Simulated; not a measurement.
Run report: WN₂, single-point calculation

- system: WN₂ (R-3m, 3 atoms in the cell)
- method: DFT, PBEsol, plane waves, PAW, no spin polarisation

The structure derives from an entry of the Crystallography Open Database. Some settings of this run were made unusual or wrong on purpose.

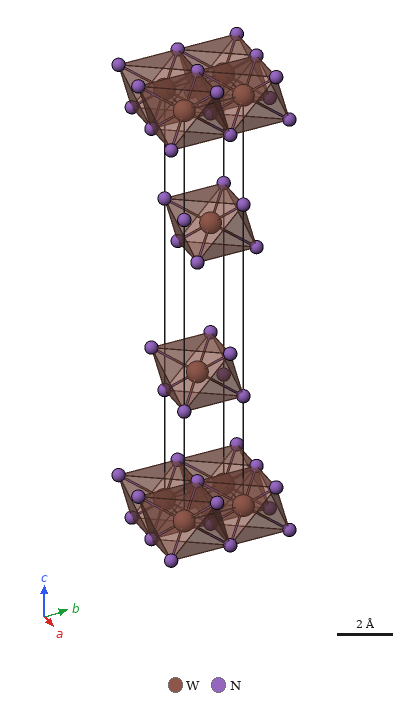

Fig. 1: The structure (polyhedral view of the cell 3 times as large as that of the calculation, set on its symmetry axes, seen slightly off an axis; polyhedra are completed across the faces of the cell).

## The input
```yaml
crystal:
  lattice:
    - [1.4957661071, 0.8635809646, 5.1822128143]
    - [-1.4957661071, 0.8635809646, 5.1822128143]
    - [0.0, -1.7271619291, 5.1822128143]
  atoms:
    - { symbol: W, position: [0.0, 0.0, 0.0] }
    - { symbol: "N", position: [0.266605479, 0.266605479, 0.266605479] }
    - { symbol: "N", position: [0.733394521, 0.733394521, 0.733394521] }
basis:
  ecutwfc: 420
kpoints:
  mp_grid: { grid: [12, 11, 13] }
hamiltonian:
  xc: pbesol
scf:
  occupations: { method: gaussian, width: 0.03 }
  max_iter: 75
output:
  forces: true
  eigenvalues: true
  stress: true
```

Machine: 1 thread of Arm Neoverse V1, 24 GiB of memory available, shared host.

Command:
```bash
dft run input.yaml --threads 1 --pin off --max-ram 2560MiB --backend cpu --events-out ev --progress --plain --runs-dir out
```

## What the program printed
```
Warning: crystal.symmetry: narrowed to the stabiliser of the k-point mesh — unitary ops 12 → 2; excluded 10 operations that carry a point of the 12×11×13 mesh (shift [0, 0, 0]) off the mesh (the run samples exactly the mesh kpoints.mp_grid names, as under crystal.symmetry.detect: false, and its converged state has the mesh's symmetry, not the crystal's; ε∞, the Born charges and the force constants of a linear response (`dielectric:` by the response, `phonons.method: dfpt`) are averaged over those of the crystal's operations that the state keeps within a tolerance, where `mesh_tensors`, `unaveraged_element` or `gamma_mean_max_change_ev_ang2` stands beside them; a row that `dielectric.field_direction` solves alone is averaged likewise, with nothing beside; a Γ-centred mesh of equal divisions is mapped onto itself by every operation and keeps the whole group, as does a half-shifted one under kpoints.further_shifts: images)
basis.fft_grid_basis auto: the FFT boxes are laid along the combinations [[1, 0, -1], [0, 1, -1], [0, 0, 1]] of the cell's own vectors, 2.992, 2.992 and 5.462 Å long. The dense box has 20×20×40 points. Along the cell's own vectors, as sized, it would have 40×40×40, 4.00 times as many. Of the 12 symmetry operations that the crystal satisfies within crystal.symmetry.tolerance (time reversal apart; of a slab, those that keep its plane) the dense box along the cell's own vectors carries 12, and the one as laid loses 8 of those. basis.fft_grid_basis: typed keeps the cell's own vectors: state it where this run's energies or levels are differenced outside the engine with another run's, or held beside a run that keeps those vectors.
Engine: dft, aarch64-unknown-linux-gnu
Pseudopotentials: kind: paw
Pseudopotential: W, paw, valence charge 14, recommended cutoff 420 eV (normal), W.paw
Pseudopotential: N, paw, valence charge 5, recommended cutoff 420 eV (normal), N.paw
Functional definition: PBEsol
  exchange = pbesol_x
  correlation = pbesol_c
Crystal: 3 atoms, lattice volume = 40.164 Å³
Basis set: ecut = 420 eV, 773 PW (Γ), FFT grids on a1−a3, a2−a3, a3, exchange–correlation on 40×40×80 points (8 copies of the dense FFT grid, shifted against one another)
Bands: 16, of which v1, the nominal top of the filled ones, is band 12 counted from 1 (11 counted from 0)
Symmetry: 2 space group operations
k-points: 859 of 1716
Non-local potential: W, projectors of the file, l = 0: 3, l = 1: 2, l = 2: 2, l = 3: 1
Non-local potential: N, projectors of the file, l = 0: 2, l = 1: 2, l = 2: 1
PAW form: soft (Blöchl's): semilocal exchange-correlation on the pseudo side does not see the compensation charge
PAW frozen core: W, regenerated for the run's functional, and the local potential with it (the file was generated under x = pbe(κ = 0.804, μ = 0.2195149727645171), c = pbe(β = 0.06672455060314922))
PAW frozen core: N, regenerated for the run's functional, and the local potential with it (the file was generated under x = pbe(κ = 0.804, μ = 0.2195149727645171), c = pbe(β = 0.06672455060314922))
PAW one-centre angular grid: W, 590 points (default); XC on 64 Gauss nodes
PAW one-centre angular grid: N, 110 points (default); XC on 64 Gauss nodes
Initial density: superposition of atomic densities (neutral atoms: chi_scale 0, normalization atom), corrected by the library's trained network
Initial wavefunctions: pseudopotential atomic-orbital guess
Functional: x = pbesol(κ = 0.804, μ = 0.12345679012345678), c = pbesol(β = 0.046)
SCF iter   1: F=—  HF=-11013.418709 eV  |F-HF|=—  |Δ(HF+E_count)|=         —  Δρ=1.74e-2  dr2=1.02e-1  ethr=1.77e-3  ⟨swp⟩=6.1  Hψ=79242  notcnv=0
preconditioner: auto → none  [insulator: Δε(μ)=0.099 eV  Ē_g=9.783 eV  σ=0.030 eV  W_gap=0.98  n_scr=10 (ndim 8)  ℏωp=23.4 eV  f_vac=0.166  D(μ)=0.01/eV (n_scr^D=0)  ε∞_Penn≈6.7]
SCF iter   2: F=—  HF=-11013.414619 eV  |F-HF|=—  |Δ(HF+E_count)|=   4.09e-3  Δρ=1.39e-2  dr2=1.04e-1  ethr=4.23e-4  ⟨swp⟩=2.2  Hψ=29838  notcnv=0
SCF iter   3: F=—  HF=-11013.396736 eV  |F-HF|=—  |Δ(HF+E_count)|=   1.79e-2  Δρ=4.85e-3  dr2=8.00e-3  ethr=4.23e-4  ⟨swp⟩=2.0  Hψ=22396  notcnv=0
SCF iter   4: F=—  HF=-11013.395705 eV  |F-HF|=—  |Δ(HF+E_count)|=   1.03e-3  Δρ=1.54e-3  dr2=3.95e-4  ethr=3.33e-5  ⟨swp⟩=2.2  Hψ=21878  notcnv=0
SCF iter   5: F=—  HF=-11013.395758 eV  |F-HF|=—  |Δ(HF+E_count)|=   5.34e-5  Δρ=2.70e-4  dr2=9.01e-6  ethr=1.65e-6  ⟨swp⟩=2.1  Hψ=19488  notcnv=0
SCF iter   6: F=—  HF=-11013.395773 eV  |F-HF|=—  |Δ(HF+E_count)|=   1.44e-5  Δρ=3.20e-5  dr2=1.81e-7  ethr=3.75e-8  ⟨swp⟩=2.3  Hψ=21590  notcnv=0
SCF iter   7: F=-11013.395773 eV  HF=-11013.395773 eV  |F-HF|=7.23e-9  |Δ(HF+E_count)|=   4.76e-7  Δρ=3.69e-6  dr2=2.74e-9  ethr=4.17e-10  ⟨swp⟩=7.9  Hψ=71894  notcnv=0
SCF 1 converged in 7 iterations: F = -11013.395773 eV  dr2 = 2.74e-9
  greatest PAW one-centre occupation: 1.000 electrons in one spin orbital (limit 2), on the W atom at site 0 (counted from 0), in its partial waves of l = 0
```

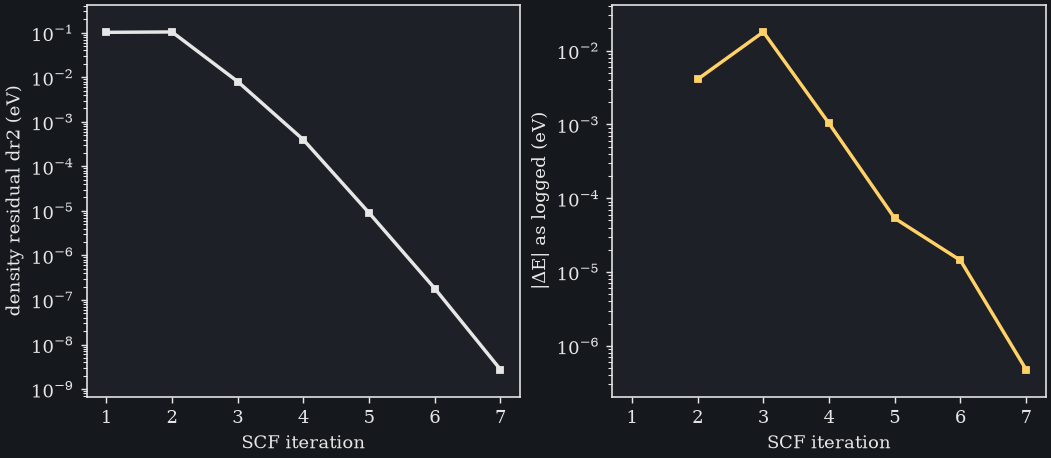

Fig. 2: Convergence of the self-consistent field: density residual dr2 and size of the energy change against the SCF iteration. The residual falls almost steadily, with no more than small rises.

```
SCF converged after 7 iterations
Free energy (F): -11013.395773 eV
Harris-Foulkes:  -11013.395773 eV  (|F-HF|=7.23e-9)
Internal energy: -11013.395773 eV  (E = F + TS)
E sigma→0 (E₀):  -11013.395773 eV
Fermi energy:    9.872659 eV
--- Per-component energies (eV) ---
  E_band       = -251.213772
  E_kinetic    = 707.066443
  E_local      = -2096.744626  (includes V_loc(G=0)·N_el)
  E_nonlocal   = 92.638130
  E_hartree    = 798.717017
  E_xc         = -382.471285
  E_vxc        = -388.089002  (∫ρ·V_xc dr)
  E_paw        = -8679.416114  (= ΣΔE_a)
  E_vpaw       = -163.519980  (= ΣTr[D̂ρ^β])
  E_aug_tail   = 0.000086  (compensation charges beyond the density's cutoff)
  E_ewald      = -1453.463415
  E_core_change = 0.277990  (= ΣΔE_core)
  E_smearing   = -0.000000  (= −TS)
  E_closure    = -0.000000  (closes the sum)
  Σ components = -11013.395773   (vs F -11013.395773, Δ=0.00e0)
--- Forces (eV/Å), atoms counted from 1 ---
  atom   1  W      0.00000000     0.00000000     0.00000000
  atom   2  N     -0.00003887    -0.00009599    -0.00204314
  atom   3  N      0.00003887     0.00009599     0.00204314
  max |Σ_I F_I| component: 0.00e0 eV/Å
--- Stress (GPa, compression-positive) ---
        0.006632      -0.001064       0.000341
       -0.001064       0.009532       0.000770
        0.000341       0.000770      -0.024543
  P = ⅓ Tr σ = -0.0028 GPa (-0.028 kbar)
--- Band table (eV; the first three rows and the last of 859) ---
  k-point 0: bands = ["-65.2849", "-29.4932", "-29.2925", "-29.2924", "-6.6451", "-2.9151", "3.6334", "3.7951", "3.7952", "9.0784", "9.5788", "9.5789", "9.9810", "9.9810", "13.1562", "16.9823"]
  k-point 1: bands = ["-65.2824", "-29.4861", "-29.3348", "-29.3017", "-6.4974", "-3.0415", "3.7384", "3.8507", "3.9070", "8.6187", "8.9077", "9.2588", "10.5655", "10.7001", "13.1871", "17.1834"]
  k-point 2: bands = ["-65.2756", "-29.4675", "-29.4496", "-29.3270", "-6.0849", "-3.3612", "3.8232", "4.2097", "4.2320", "7.3931", "8.2195", "9.5145", "10.9750", "11.5156", "13.2661", "16.7086"]
  k-point 858: bands = ["-65.2428", "-29.9711", "-29.4547", "-29.3702", "-5.0598", "-3.1813", "2.6343", "4.9336", "6.0789", "6.7636", "8.1712", "8.8146", "10.8869", "12.2550", "12.6858", "18.0825"]
```

## Outcome

```csv
quantity,value
outcome,converged
space group (tolerance 0.01 Å),R-3m (166)
electrons treated,24
free energy,−11013.3958 eV
Fermi energy,9.873 eV
gap on the k-point mesh,0.22 eV
pressure,0.00 GPa
largest force (length of the vector),0.002 eV/Å
wall time,29 s
peak memory,0.67 GiB
```

## Remarks

The input was spoiled on purpose: a mesh that breaks the symmetry (`kpoints.mp_grid.grid`). It hardly changed the energy here: the run converged to that of the sound run within 1 meV per atom. Warnings of the run: the k-point mesh lowers the symmetry that the run can use.
